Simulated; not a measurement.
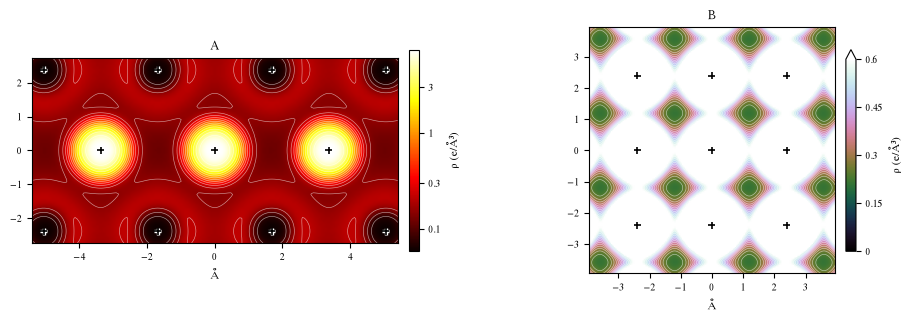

The valence charge density (pseudo) of 2 systems, each on a plane through atoms (crosses mark nuclei in the plane).

Method: DFT r2SCAN, scalar-relativistic, plane waves, PAW.

System 1: Rh, the (001) plane of the conventional cell. Space group I4/mmm; computed pressure about 23 GPa in this cell; computed without spin polarisation.

System 2: ScAl, the (011) plane of the conventional cell. Space group Pm-3m; a cell that goes back to a database of computed crystals (as listed there, or changed since), not necessarily the ambient phase.

### Which map belongs to which system?

Panel A is system 2, ScAl: the plane holds Sc and Al. Sc–Al (2.92 Å): ρ at the midpoint is about 0.16 e/Å³. Panel B is system 1, Rh: the plane holds Rh. Rh–Rh (2.39 Å): ρ is about 0.62 e/Å³ halfway.

Timing: of two timed runs behind this (r2SCAN single point), the shorter took 25 s of wall time and the longer 91 s, on one thread of Intel Xeon at 2.5 GHz (Skylake/Cascade Lake). The hosts were shared, and the program was a development build.
